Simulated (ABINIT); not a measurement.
# Bi (C2/m) in ABINIT: reference runs, part 2 of 2

ABINIT 10.8.3 (patched build).

**3. Single point, PBE (atoms moved at random, drawn with an rms of 0.05 Å)**

Contents of run.abi:

```
# Pseudopotentials
pp_dirpath "./"
pseudos "Bi.GGA_PBE-JTH.xml"

# Structure
acell 8.8602486976 8.8602486976 6.3474507711
rprim
     0.7440530175    -0.6681205783     0.0000000000
     0.7440530175     0.6681205783     0.0000000000
    -0.3751898342     0.0000000000     0.9269479965
ntypat 1
znucl 83
natom 2
typat 1 1
xred
     0.7502280000     0.7515860000     0.8490970000
     0.2471020000     0.2530770000     0.1447550000
chkprim 0
chksymtnons 0
tolsym 1.0e-6

# Plane-wave basis
ecut 22.0
pawecutdg 44.0

# k points
kptopt 1
ngkpt 6 6 9
nshiftk 1
shiftk 0.0 0.0 0.0

# Exchange and correlation
ixc 11

# Bands and occupations
nband 19
occopt 3
tsmear 0.05 eV

# SCF cycle
nstep 100
tolvrs 1.0e-9

# Output
iomode 3
prtwf 0
prteig 0
prtebands 0
enunit 1
prtden 1
prtvha 1
prtvclmb 1
prtpot 1
```

Potentials or basis: JTH PAW PBE v2.0.

Started as:

```sh
$ abinit run.abi > log 2>&1
```

run.abo:

```text
.Version 10.8.3 of ABINIT
 Symmetries : space group P-1 (#  2); Bravais aP (primitive triclinic)
================================================================================
 Values of the parameters that define the memory need of the present run
     intxc =       0    ionmov =       0      iscf =      17    lmnmax =      18
     lnmax =       6     mgfft =      40  mpssoang =       3    mqgrid =    3001
     natom =       2  nloc_mem =       2    nspden =       1   nspinor =       1
    nsppol =       1      nsym =       2    n1xccc =       1    ntypat =       1
    occopt =       3   xclevel =       2
       mpw =        2279          nfft =       48000          nkpt =         164
 PAW method is used; the additional fine FFT grid is defined by:
   mgfftf=        54    nfftf =    116640
================================================================================
================================================================================

--------------------------------------------------------------------------------
------------- Echo of variables that govern the present computation ------------
--------------------------------------------------------------------------------
 -outvars: echo values of preprocessed input variables --------
            acell      8.8602486976E+00  8.8602486976E+00  6.3474507711E+00 Bohr
              amu      2.08980370E+02
          chkprim           0
      chksymtnons           0
             ecut      2.20000000E+01 Hartree
           enunit           1
                       outvar_i_n : Printing only first  50 k-points.
              ixc          11
                       outvar_i_n : Printing only first  50 k-points.
         kptrlatt        6    0    0      0    6    0      0    0    9
          kptrlen      5.31614922E+01
            natom           2
            nband          19
            ngfft          40      40      30
          ngfftdg          54      54      40
             nkpt         164
            nstep         100
             nsym           2
           ntypat           1
                       prtocc : prtvol=0, do not print more k-points.
           occopt           3
        pawecutdg      4.40000000E+01 Hartree
         pawxcdev           0
        prtebands           0
           prteig           0
           prtpot           1
         prtvclmb           1
           prtvha           1
            prtwf           0
            rprim      7.4405301750E-01 -6.6812057830E-01  0.0000000000E+00
[... 154 lines left out ...]
              =  4.688641690522  4.688641690522  3.358926293116 angstroms
 Fermi (or HOMO) energy (eV) =   6.74411   Average Vxc (eV)=  -9.09121
 Eigenvalues (   eV  ) for nkpt= 164  k points:
 kpt#   1, nband= 19, wtk=  0.00309, kpt=  0.0000  0.0000  0.0000 (reduced coord)
 -16.21653  -16.18952  -16.15066  -16.12552  -16.04665  -16.01869  -16.00440  -15.99633
 -15.96623  -15.87548   -6.34596   -2.43827    3.68347    3.95886    9.55777    9.81231
  10.43075   10.79908   11.05717
 prteigrs : prtvol=0 or 1, do not print more k-points.

--- !EnergyTerms
iteration_state     : {dtset: 1, }
comment             : Components of total free energy in Hartree
kinetic             :  9.33794092756497E+00
hartree             :  3.80445554385304E+01
xc                  : -5.06045992078769E+00
Ewald energy        : -1.05005662203018E+02
psp_core            :  3.65358996876867E+00
local_psp           : -1.25053874164603E+02
PAW spherical_terms :  3.97784368134906E+01
internal            : -1.44305473140054E+02
'-kT*entropy'       : -3.02446281601066E-04
total_energy        : -1.44305775586335E+02
total_energy_eV     : -3.92676019700563E+03
...

--- !EnergyTermsDC
iteration_state     : {dtset: 1, }
comment             : '"Double-counting" decomposition of free energy'
band_energy         : -1.13728441729708E+01
Ewald energy        : -1.05005662203018E+02
psp_core            :  3.65358996876867E+00
xc_dc               : -3.74160605511420E+01
PAW spherical_terms :  5.83549882517012E+00
internal            : -1.44305478133192E+02
'-kT*entropy'       : -3.02446281601066E-04
total_energy_dc     : -1.44305780579473E+02
total_energy_dc_eV  : -3.92676033287583E+03
...

--- !EnergyTermsWithPAWCore
iteration_state     : {dtset: 1, }
comment             : 'Components of total free energy, including PAW core contributions'
Total energy        : -4.30618216261788E+04
Total energy DC     : -4.30618216311719E+04
Total energy (eV)   : -1.17177186072549E+06
Total energy DC (eV): -1.17177186086136E+06
...

 Cartesian components of stress tensor (hartree/bohr^3)
  sigma(1 1)=  2.46845111E-06  sigma(3 2)=  6.81967043E-07
  sigma(2 2)=  2.82540394E-05  sigma(3 1)=  1.10169721E-05
  sigma(3 3)= -2.22612787E-05  sigma(2 1)=  5.69902064E-07

-Cartesian components of stress tensor (GPa)         [Pressure= -8.2979E-02 GPa]
- sigma(1 1)=  7.26243390E-02  sigma(3 2)=  2.00641631E-02
- sigma(2 2)=  8.31262539E-01  sigma(3 1)=  3.24130511E-01
- sigma(3 3)= -6.54949431E-01  sigma(2 1)=  1.67670976E-02

== END DATASET(S) ==============================================================
================================================================================

 -outvars: echo values of variables after computation  --------
            acell      8.8602486976E+00  8.8602486976E+00  6.3474507711E+00 Bohr
           etotal     -1.4430578058E+02
            fcart      1.5850248294E-03  3.0628850751E-04  8.4936868802E-04
                      -1.5850248294E-03 -3.0628850751E-04 -8.4936868802E-04
            rprim      7.4405301750E-01 -6.6812057830E-01  0.0000000000E+00
                       7.4405301750E-01  6.6812057830E-01  0.0000000000E+00
                      -3.7518983420E-01  0.0000000000E+00  9.2694799650E-01
           strten      2.4684511108E-06  2.8254039417E-05 -2.2261278677E-05
                       6.8196704283E-07  1.1016972128E-05  5.6990206366E-07
           xangst      4.1691635565E+00  4.2540409209E-03  2.6437059625E+00
                       1.5624981407E+00  1.8717153536E-02  4.5070192993E-01
             xred      7.5022800000E-01  7.5158600000E-01  8.4909700000E-01
                       2.4710200000E-01  2.5307700000E-01  1.4475500000E-01
 Calculation completed.
```

Wall time 3.2 min (1 thread of Arm Neoverse V2, shared host); peak memory 0.33 GiB.

Results:

```yaml
Free_energy: -3926.7603 eV
Pressure: -0.1 GPa
Largest_force: 0.094 eV/Å
Band_gap_on_the_k_mesh: none (metal or under the smearing width)
Valence_electrons_inside_the_program's_atomic_spheres: Bi 12.13, 12.14 (radii [1.2765] Å)
```

Forces in eV/Å, atoms in the order of the input:
```
Bi   0.082  0.016  0.044
Bi  -0.082 -0.016 -0.044
```

Levels at points of the mesh, in eV from the Fermi level:
```csv
k point,band 11,band 12,band 13,band 14,band 15,band 16,band 17,band 18,band 19
"(0.00, 0.00, 0.00)",-13.09,-9.18,-3.06,-2.79,2.81,3.07,3.69,4.05,4.31
"(0.50, 0.00, 0.00)",-11.63,-11.47,-1.05,-0.96,-0.78,-0.70,3.42,4.50,7.68
"(0.00, 0.50, 0.00)",-11.58,-11.52,-1.10,-0.93,-0.77,-0.71,3.41,4.52,7.67
"(0.50, 0.50, 0.00)",-11.25,-10.99,-4.91,-4.91,3.11,3.92,5.17,5.51,8.79
```

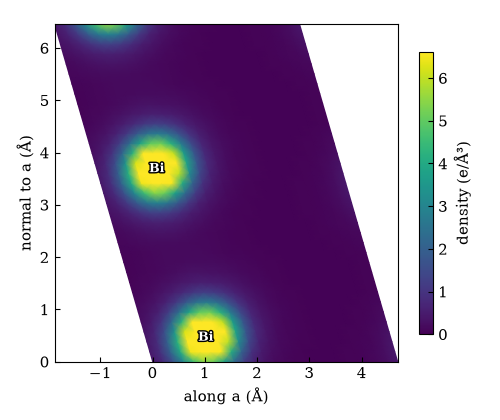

Electron density as the program wrote it (valence pseudo-density with compensation charges) in the ac plane at y = 0.253 (fractional), which holds Bi.

Caveat: spin-orbit coupling is left out, which moves the levels of the heavy elements.
